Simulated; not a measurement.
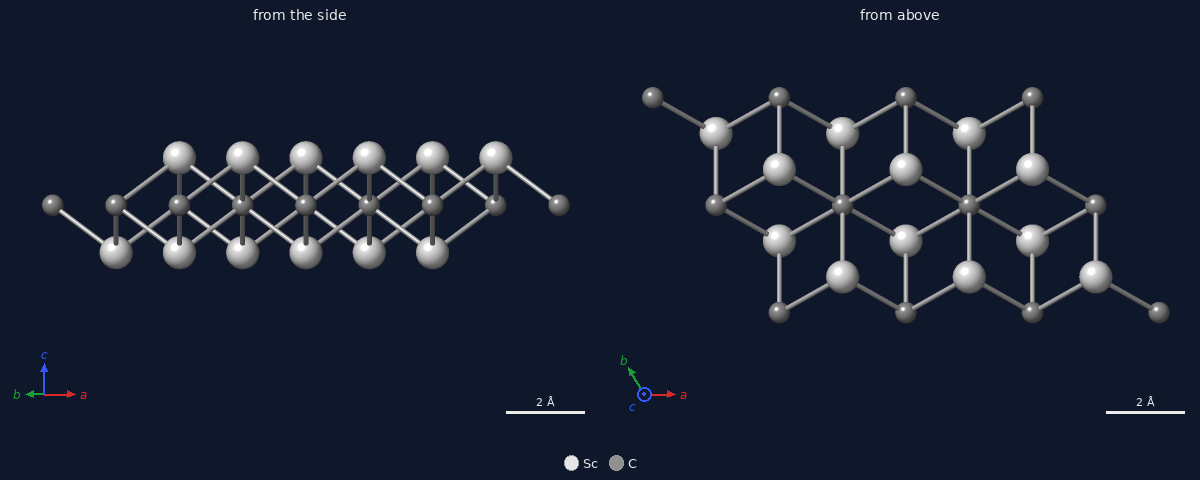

A ball-and-stick picture of a periodic sheet, seen from the side and from above. The surface normal points up in side views; the vacuum is left out. 3×2 cells are drawn in the plane, with atoms at the edges repeated.

The cell holds 2 Sc, 1 C.

Q: With which atoms do the two faces end?

A: The top face ends in Sc, the bottom face in Sc. The two faces are alike.

Q: What is the slab's thickness, atom centre to atom centre?

A: About 2.5 Å from the lowest to the highest atom.

Q: What layers make up the slab, from top to bottom?

A: Three planes: Sc / C / Sc.

Q: Describe the bonded network.

A: The Sc atoms are each bonded to three C in a trigonal pyramidal arrangement at about 2.2 Å. C bonds to six Sc in an octahedral arrangement at about 2.2 Å. The contacts within bonding distance build Sc2C layers parallel to the surface.

Provenance: a structure based on an entry of the Materials Project, from which a slab or single sheet was cut. The cell was then strained or its atoms displaced on purpose. The atoms were relaxed in a fixed cell with the program, DFT PBE+D3(BJ), scalar-relativistic, plane waves, PAW.

Timing: the PBE+D3(BJ) relaxation behind this (3 atoms in its input) needed 76 s (wall time) on one thread (processor not recorded). Launch command: `dft run input.yaml --threads 1 --pin off --max-ram 3072MiB --backend cpu --events-out ev --progress --plain --runs-dir out`. The program was a development build.
